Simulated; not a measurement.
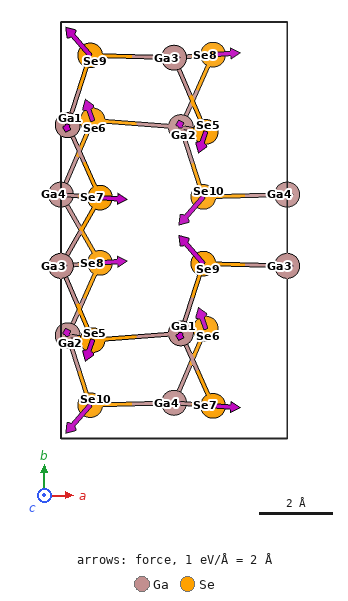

Starting geometry of solid Ga$_{2}$Se$_{3}$ (a generated structure, set up in Cc) with the computed forces as purple arrows. Style: ball-and-stick. Shown: the conventional cell (2 times the calculation's cell), along the c axis. Lengths and directions refer to the drawn axes.

Computed with DFT, PBE, plane-wave PAW, default files, scalar-relativistic, frozen cores.

Input
```yaml
crystal:
  lattice:
    - [3.262021742, -5.7060890833, 0.0]
    - [3.262021742, 5.7060890833, 0.0]
    - [-2.0290265028, 0.0, 6.2004959882]
  atoms:
    - { symbol: Ga, position: [0.2177988769, 0.7226140849, 0.9951766877] }
    - { symbol: Ga, position: [0.7226140849, 0.2177988769, 0.4951766877] }
    - { symbol: Ga, position: [0.5860671439, 0.4147982431, -0.0016750574] }
    - { symbol: Ga, position: [0.4147982431, 0.5860671439, 0.4983249426] }
    - { symbol: Se, position: [0.6241683379, 0.0965786246, 0.1060060059] }
    - { symbol: Se, position: [0.0965786246, 0.6241683379, 0.6060060059] }
    - { symbol: Se, position: [0.2494954767, 0.406168705, 0.1119618261] }
    - { symbol: Se, position: [0.406168705, 0.2494954767, 0.6119618261] }
    - { symbol: Se, position: [0.9510548999, 0.7908556071, 0.1409305377] }
    - { symbol: Se, position: [0.7908556071, 0.9510548999, 0.6409305377] }
kpoints:
  mp_grid: { grid: [8, 8, 7] }
scf:
  occupations: { method: fermi_dirac, width: 0.02 }
hamiltonian:
  xc: pbe
  pseudopotentials: { kind: paw, frozen_core: stored }
output:
  forces: true
  stress: true
  populations: true
  efg: { quadrupole_moments_barn: { Ga: 0.107 } }
relax:
  f_tol: 0.02
  max_steps: 60
```

Launched with:
```bash
dft run input.yaml --threads 4 --pin off --max-ram 8192MiB --backend cpu --events-out ev --progress --plain --runs-dir out
```

> Is this structure relaxed? If not, where do the atoms go?

It isn't relaxed: the largest force vector, on Se atoms, is 0.58 eV/Å. The atoms end up moving mostly along the starting forces (cosine between the two patterns 0.91). The largest moves, 0.066 Å, are those of Se5 and Se6. Se6 goes along [−2 3 2]. By element the largest moves are Se 0.066 Å, Ga 0.016 Å. The lattice vectors keep their values. Some distances before and after: Ga1–Se9 2.315 → 2.350 Å, Ga3–Se9 2.305 → 2.339 Å, Ga1–Se7 2.414 → 2.443 Å, Ga3–Se5 2.421 → 2.449 Å. Bond angles that change, for instance: Ga1–Se5–Ga3 107.8° → 105.6°. The space group stays Cc (No. 9). Over 2 geometry steps the energy falls by 7.6 meV per atom. Largest force component: 0.39 eV/Å at the start, 0.013 eV/Å at the end.

Cost: the run behind this (10 atoms in its input) took 79 s (wall time) on 4 threads of Intel Xeon 6975P-C (Granite Rapids), with a peak memory of 2.4 GiB. The host was shared, and the program was a development build.
